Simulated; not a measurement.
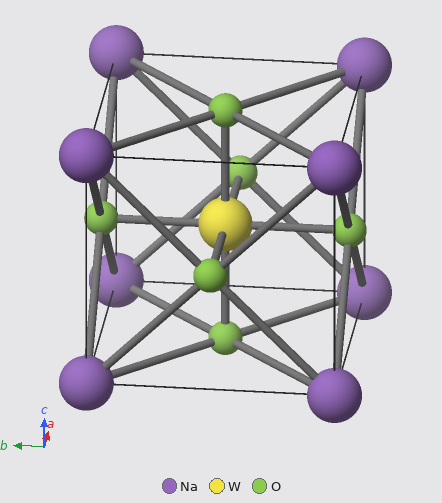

Drawn in the ball-and-stick manner and seen from a general direction. The box is the conventional unit cell; atoms on or close to its faces, edges and corners are drawn wherever they repeat. Cell: a = 3.869 Å, b = 3.869 Å, c = 3.869 Å, α = 90.00°, β = 90.00°, γ = 90.00°.

Notes on the structure:

It has the composition NaWO3. Symmetry: Pm-3m (No. 221), primitive cubic lattice. Among the common structure types it is cubic perovskite. The cell comprises 1 formula unit: 1 Na, 1 W, 3 O. The Na atoms are each bonded to twelve O in a cuboctahedral arrangement at about 2.7 Å. W bonds to six O in an octahedral arrangement at about 1.9 Å. O sits among four Na and two W in a distorted octahedral arrangement (about 2.7 Å to Na, 1.9 Å to W). The bonds build a three-dimensional framework.

Origin of the cell: a structure based on an entry of the Crystallography Open Database. The cell was then strained or its atoms displaced on purpose. It was run through an electronic-structure code as a DFT input.

At this level of theory the cell isn't at rest (compressed, at 7 GPa), so its distances can differ from those at equilibrium, the more so the softer the solid.

The PBE single point behind this (5 atoms in its input) took 3.3 s of wall time on one thread of Arm Neoverse V2. Launch command: `dft run input.yaml --threads 1 --pin off --max-ram 2560MiB --backend cpu --events-out ev --progress --plain --runs-dir out`. The host was shared with other jobs. The program was a development build.
